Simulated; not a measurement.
**Single-point calculation of C8HN (part 1 of 4)**

The run: single-point calculation of C8HN (slab, 10 atoms in the cell). Method and program: DFT, PBEsol, plane waves, PAW, spin-polarised.

The structure derives from an entry of the Crystallography Open Database. Figures and captions count atoms from 1; the log counts them from 0 in places.

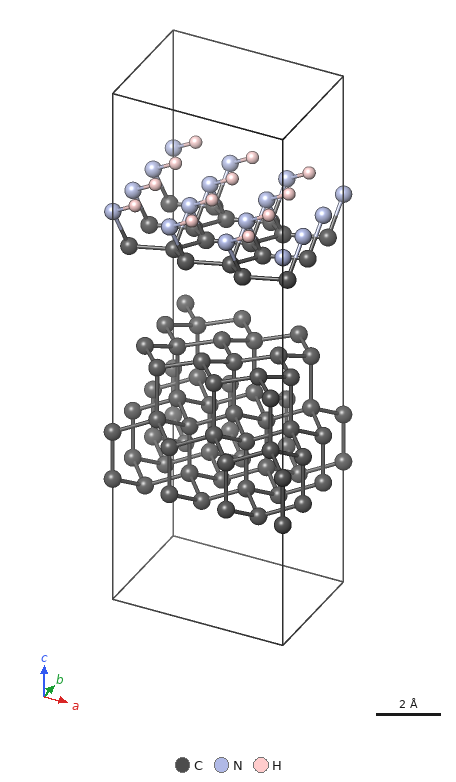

The structure as given in the input (ball-and-stick view of the 3 × 3 repeat of the cell, with the vacuum cut short, seen slightly off an axis). An atom can appear more than once, as a periodic image.

**The input**
```yaml
crystal:
  lattice:
    - [2.5129226041, 0.0, 0.0]
    - [-1.2564613021, 2.1762548129, 0.0]
    - [0.0, 0.0, 26.6683263218]
  atoms:
    - { symbol: C, position: [0.3333333333, 0.6666666667, 0.3187301631] }
    - { symbol: C, position: [0.0, 0.0, 0.3379645227] }
    - { symbol: C, position: [0.0, 0.0, 0.3956676016] }
    - { symbol: C, position: [0.6666666667, 0.3333333333, 0.4149019612] }
    - { symbol: C, position: [0.6668919178, 0.334215282, 0.4784977711] }
    - { symbol: C, position: [0.3336221725, 0.6677614643, 0.4902993666] }
    - { symbol: C, position: [0.135052057, 0.4389524337, 0.6151572895] }
    - { symbol: C, position: [-0.1945406427, -0.2201897091, 0.6151808344] }
    - { symbol: "N", position: [-0.0350190608, 0.1093145584, 0.6629117263], spin: 2.0 }
    - { symbol: H, position: [0.358050957, 0.1095499121, 0.6775446073] }
basis:
  ecutwfc: 420
  ecutrho_ratio: 6
kpoints:
  mp_grid: { grid: [12, 12, 1] }
hamiltonian:
  xc: pbesol
scf:
  occupations: { method: gaussian, width: 0.05 }
output:
  forces: true
  eigenvalues: true
magnetization:
  spin_polarized: true
efield:
  axis: 3
  dipole_correction: true
  ramp_width: 0.04
```

Command:
```bash
dft run input.yaml --threads 2 --pin off --max-ram 5120MiB --backend cpu --events-out ev --progress --plain --runs-dir out
```

**What the program printed**
```
Engine: dft, aarch64-unknown-linux-gnu
Pseudopotentials: kind: paw
Pseudopotential: C, paw, valence charge 4, recommended cutoff 420 eV (normal), C.paw
Pseudopotential: N, paw, valence charge 5, recommended cutoff 420 eV (normal), N.paw
Pseudopotential: H, paw, valence charge 1, recommended cutoff 420 eV (normal), H.paw
Functional definition: PBEsol
  exchange = pbesol_x
  correlation = pbesol_c
Crystal: 10 atoms, lattice volume = 145.843 Å³
Basis set: ecut = 420 eV, 2855 PW (Γ), exchange–correlation on 48×48×450 points (8 copies of the dense FFT grid, shifted against one another)
Bands: 30, of which v1, the nominal top of the filled ones, is band 19 counted from 1 (18 counted from 0)
Symmetry: 1 space group operations
k-points: 74 of 144 (time reversal used)
Non-local potential: C, projectors of the file, l = 0: 2, l = 1: 2, l = 2: 1
Non-local potential: N, projectors of the file, l = 0: 2, l = 1: 2, l = 2: 1
Non-local potential: H, projectors of the file, l = 0: 2, l = 1: 1
PAW form: soft (Blöchl's): semilocal exchange-correlation on the pseudo side does not see the compensation charge
PAW frozen core: C, regenerated for the run's functional, and the local potential with it (the file was generated under x = pbe(κ = 0.804, μ = 0.2195149727645171), c = pbe(β = 0.06672455060314922))
PAW frozen core: N, regenerated for the run's functional, and the local potential with it (the file was generated under x = pbe(κ = 0.804, μ = 0.2195149727645171), c = pbe(β = 0.06672455060314922))
PAW one-centre angular grid: C, 110 points (default); XC on 64 Gauss nodes
PAW one-centre angular grid: N, 110 points (default); XC on 64 Gauss nodes
PAW one-centre angular grid: H, 110 points (default); XC on 64 Gauss nodes
Starting moments: Σ|m| = 2 μB on 1 of 10 sites
Initial wavefunctions: pseudopotential atomic-orbital guess
Functional: x = pbesol(κ = 0.804, μ = 0.12345679012345678), c = pbesol(β = 0.046)
```

The run behind this (10 atoms in its input) needed 4.5 min (wall time) on 2 threads of Arm Neoverse V2, with a peak memory of 1.4 GiB. The host was shared with other jobs. The program was a development build.
